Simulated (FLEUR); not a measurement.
# A series of single points on La₂O₃

System: La₂O₃ (P-3m1, 5 atoms in the cell).
Method: Kohn-Sham DFT of a periodic cell, PBEsol, all-electron, no spin polarisation (FLEUR MaX-R8.1 (later development tree)).

The 7 runs differ only in the geometry, by an even scaling of the cell at fixed fractional positions. The structure derives from a Materials Project entry.

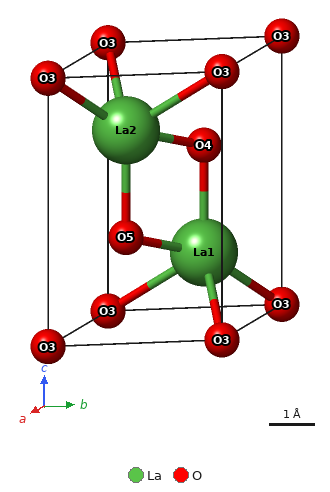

Figure 1. The structure of run 4 (ball-and-stick view of the cell of the calculation, seen slightly off an axis; atoms are numbered from 1 in the order of the input). An atom can appear more than once, as a periodic image.

### Input of run 4
```
<?xml version="1.0" encoding="UTF-8" standalone="no"?>
<fleurInput fleurInputVersion="0.39">
   <comment>
      La2O3                                                                                               
   </comment>
   <calculationSetup>
      <cutoffs Kmax="4.56" Gmax="14.1" GmaxXC="14.1" numbands="0"/>
      <scfLoop itmax="60" minDistance="0.00001" maxIterBroyd="15" imix="Anderson" alpha="0.05" precondParam="0.0" spinf="2.0" sdNocoIR="T"/>
      <coreElectrons ctail="T" frcor="F" kcrel="0" coretail_lmax="0"/>
      <xcFunctional name="PBEs" relativisticCorrections="F"/>
      <magnetism jspins="1"/>
      <soc l_soc="F" theta="0.0" phi="0.0" spav="F"/>
      <expertModes spex="0" secvar="F"/>
      <geometryOptimization l_f="T" forcealpha="1.0" forcemix="BFGS" epsdisp="0.0005" epsforce="0.0002"/>
      <ldaU l_linMix="F" mixParam="0.05" spinf="1.0"/>
   </calculationSetup>
   <cell>
      <bzIntegration valenceElectrons="40.0" mode="hist" fermiSmearingEnergy="0.00183747">
         <kPointListSelection listName="default-1"/>
         <!-- k-points included here -->
         <xi:include xmlns:xi="http://www.w3.org/2001/XInclude" href="kpts.xml"> </xi:include>
      </bzIntegration>
      <!-- symmetry operations included here -->
      <xi:include xmlns:xi="http://www.w3.org/2001/XInclude" href="sym.xml"> </xi:include>
      <bulkLattice scale="1.0">
         <bravaisMatrix>
            <row-1>    7.4280936460563511     0.0000000000000000     0.0000000000000000</row-1>
            <row-2>   -3.7140468230281756     6.4329177992087994     0.0000000000000000</row-2>
            <row-3>    0.0000000000000000     0.0000000000000000    11.5499182390849278</row-3>
         </bravaisMatrix>
      </bulkLattice>
   </cell>
   <atomSpecies>
      <species name="Lanthanum (La)" element="La" atomicNumber="57">
         <mtSphere radius="2.43" gridPoints="829" logIncrement="0.016"/>
         <atomicCutoffs lmax="10" lnonsphr="10"/>
         <electronConfig flipSpins="F">
            <coreConfig>(1s1/2) (2s1/2) (2p1/2) (2p3/2) (3s1/2) (3p1/2) (3p3/2) (4s1/2) (3d3/2) (3d5/2) (4p1/2) (4p3/2) (4d3/2) (4d5/2)</coreConfig>
            <valenceConfig>(5s1/2) (5p1/2) (5p3/2) (6s1/2) (5d3/2) (5d5/2)</valenceConfig>
            <stateOccupation state="(5d3/2)" spinUp="0.200000" spinDown="0.200000"/>
            <stateOccupation state="(5d5/2)" spinUp="0.300000" spinDown="0.300000"/>
         </electronConfig>
         <energyParameters s="6" p="5" d="5" f="4"/>
         <lo type="SCLO" l="0" n="5" eDeriv="0"/>
         <lo type="HELO" l="1" n="6" eDeriv="0"/>
         <lo type="HELO" l="1" n="6" eDeriv="1"/>
         <lo type="SCLO" l="2" n="5" eDeriv="2"/>
         <lo type="SCLO" l="3" n="4" eDeriv="2"/>
      </species>
      <species name="Oxygen (O)" element="O" atomicNumber="8">
         <mtSphere radius="1.58" gridPoints="539" logIncrement="0.02"/>
         <atomicCutoffs lmax="8" lnonsphr="8"/>
         <electronConfig flipSpins="F">
            <coreConfig>(1s1/2)</coreConfig>
            <valenceConfig>(2s1/2) (2p1/2) (2p3/2)</valenceConfig>
            <stateOccupation state="(2p1/2)" spinUp="0.666667" spinDown="0.666667"/>
            <stateOccupation state="(2p3/2)" spinUp="1.333333" spinDown="1.333333"/>
         </electronConfig>
         <energyParameters s="2" p="2" d="3" f="4"/>
         <lo type="SCLO" l="0" n="2" eDeriv="2"/>
         <lo type="SCLO" l="1" n="2" eDeriv="2"/>
         <lo type="SCLO" l="2" n="3" eDeriv="2"/>
      </species>
   </atomSpecies>
   <atomGroups>
      <atomGroup species="Lanthanum (La)">
         <relPos label="                   1">1.000/3.000 -1.000/3.000 .2462356800</relPos>
         <relPos label="                   2">-1.000/3.000 1.000/3.000 -.2462356800</relPos>
         <force calculate="T" relaxXYZ="TTT"/>
      </atomGroup>
      <atomGroup species="Oxygen (O)">
         <relPos label="                   3">.0000000000 .0000000000 .0000000000</relPos>
         <force calculate="T" relaxXYZ="TTT"/>
      </atomGroup>
      <atomGroup species="Oxygen (O)">
         <relPos label="                   4">1.000/3.000 -1.000/3.000 -.3541093500</relPos>
         <relPos label="                   5">-1.000/3.000 1.000/3.000 .3541093500</relPos>
         <force calculate="T" relaxXYZ="TTT"/>
      </atomGroup>
   </atomGroups>
   <output dos="F" band="F" slice="F">
      <checks vchk="F" cdinf="F"/>
      <bandDOS minEnergy="-.5*Htr" maxEnergy="0.5*Htr" sigma="0.015" storeEVData="T"/>
      <vacuumDOS vacdos="F" integ="F" star="F" nstars="0" locx1="0.0" locy1="0.0" locx2="0.0" locy2="0.0" nstm="0" tworkf="0.0"/>
      <unfoldingBand unfoldBand="F" supercellX="1" supercellY="1" supercellZ="1"/>
      <plotting iplot="0" polar="F">
         <plot TwoD="T" vec1="  1.0  0.0  0.0" vec2="  0.0  1.0  0.0" vec3="  0.0  0.0  1.0" zero="  0.0  0.0  0.0" file="plot"/>
      </plotting>
      <chargeDensitySlicing numkpt="0" minEigenval="0.0" maxEigenval="0.0" nnne="0" pallst="F"/>
      <specialOutput eonly="F"/>
      <moessbauerParams electricFieldGradient="T" isomerShift="T" coreHyperfine="T" valenceHyperfine="T"/>
      <magneticCircularDichroism mcd="F" energyLo="-10.0" energyUp="0.0"/>
   </output>
  <!-- We include the file relax.xml here to enable relaxations (see documentation) -->
  <xi:include xmlns:xi="http://www.w3.org/2001/XInclude" href="relax.xml"> <xi:fallback/> </xi:include>
</fleurInput>
```

Command:
```bash
inpgen -f crystal.txt -profile fastHighL; mpirun -n 4 fleur_MPI -pe_per_kpt 1
```

Lattice vectors (Å) and fractional positions of run 4:
```
   3.930778    0.000000    0.000000
  -1.965389    3.404153    0.000000
   0.000000    0.000000    6.111954
La  0.333333  0.666667  0.246236
La  0.666667  0.333333  0.753764
O   0.000000  0.000000  0.000000
O   0.333333  0.666667  0.645891
O   0.666667  0.333333  0.354109
```

Run 5 has the same physical settings and fractional positions; its lattice vectors (Å) are:
```
   3.956810    0.000000    0.000000
  -1.978405    3.426698    0.000000
   0.000000    0.000000    6.152431
```

### Results, with one run withheld

```tsv
run	volume per atom (Å³)	free energy per atom, from the lowest run given (meV)	gap on the mesh (eV)
1	15.375	11.45	3.82
2	15.703	2.43	3.83
3	16.030	0.00	3.82
4	16.357	3.48	3.80
5	16.684	?	?
6	17.011	25.47	3.76
7	17.338	43.11	3.73
```

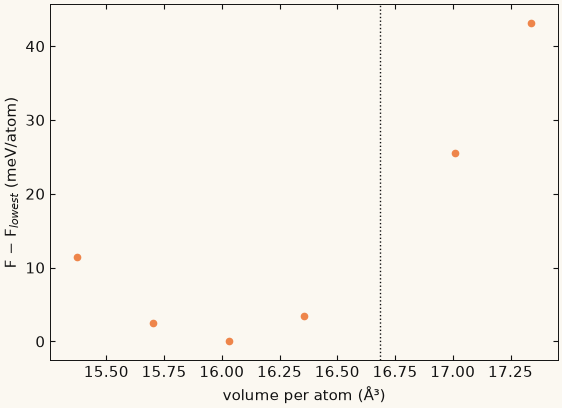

Figure 2. Free energy per atom of the runs given; the dotted line marks run 5.

Fit the runs given and predict run 5.

A cubic polynomial in V^(−2/3) (the Birch–Murnaghan form), fitted to the 6 runs given, misses them by at most 0.04 meV per atom. With x = V^(−2/3) − 0.15569 Å⁻², it reads F = 2.117 − 2335.3 x + 6.3777e+05 x² + 7.5083e+05 x³ (meV per atom). At run 5 it gives 12.12 meV per atom, and the run itself gives 12.14. The fit has its minimum at 15.996 Å³ per atom, where V d²F/dV² gives 142 GPa. Cell shape and fractional positions are held, so this is the stiffness under even scaling; the relaxed bulk modulus wasn't computed. The gap on the mesh lies between 3.73 eV (run 7) and 3.83 eV (run 2); run 5 has 3.78 eV. These are gaps of this functional on this mesh, which can miss the band edges; they aren't the measured gap.

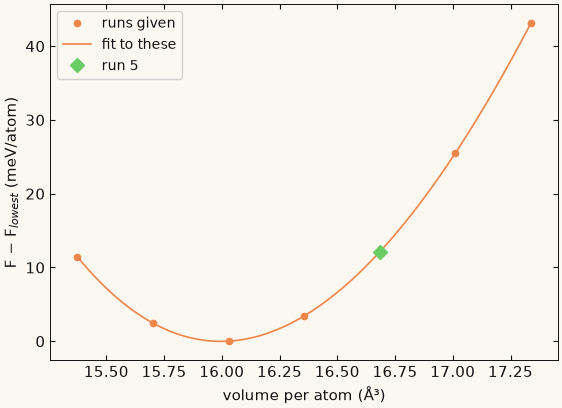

Figure 3. The fit and the withheld run.

### Output (run 5)
```
Welcome to FLEUR        (www.flapw.de)
      MaX-Release 8.1          (www.max-centre.eu)

 ========== k-point set info ==========
 Selected k-point list: default-1
 k-point list type: mesh
 8 x 8 x 5
 Number of k points: 40

 ------------Calculation Setup---------------------------
 Number of MPI-tasks      :            4
 Number of PE/node        :            4
 Number of OMP-threads    :            1
 Using exactly            1  PE per kpt
 Using exactly            1  PE per kpt
 Using exactly            1  PE per kpt
 k-points in parallel     :            4
 pe's per k-point         :            1
 Using exactly            1  PE per kpt
 No of k-point loops      :           10
 Eigenvalue solver        :       lapack
 Number of basis functions:         1104
 Approximate size of matrices (H+S) per k-point:         0.018 GB
 --------------------------------------------------------

 Iteration:     1   Distance:      21.95806457 me/bohr^3

 Iteration:     2   Distance:      18.06213010 me/bohr^3

 Iteration:     3   Distance:       6.16458383 me/bohr^3

 Iteration:     4   Distance:       7.41813654 me/bohr^3

 Iteration:     5   Distance:       2.28110968 me/bohr^3

 Iteration:     6   Distance:       1.21560681 me/bohr^3

 Iteration:     7   Distance:       1.08645600 me/bohr^3

 Iteration:     8   Distance:       0.29095844 me/bohr^3

 Iteration:     9   Distance:       0.27364369 me/bohr^3

 Iteration:    10   Distance:       0.03134815 me/bohr^3

 Iteration:    11   Distance:       0.04205434 me/bohr^3

 Iteration:    12   Distance:       0.01169189 me/bohr^3

 Iteration:    13   Distance:       0.00717843 me/bohr^3

 Iteration:    14   Distance:       0.00215566 me/bohr^3

 Iteration:    15   Distance:       0.00035075 me/bohr^3

 Iteration:    16   Distance:       0.00032199 me/bohr^3

 Iteration:    17   Distance:       0.00024103 me/bohr^3

 Iteration:    18   Distance:       0.00004034 me/bohr^3

 Iteration:    19   Distance:       0.00002653 me/bohr^3

 Iteration:    20   Distance:       0.00000741 me/bohr^3

 ********************************************************************
 Run finished successfully
 Stop message:
   all done
 ********************************************************************
```

Wall time of the runs with 5 atoms in the input: PBEsol equation of state (6 runs), 98 s to 2.4 min each; PBEsol single point, 2.5 min. They ran on 4 MPI ranks of Arm Neoverse V1. The times give a sense of scale, and aren't a controlled comparison. The hosts were shared with other jobs, which can slow a run.
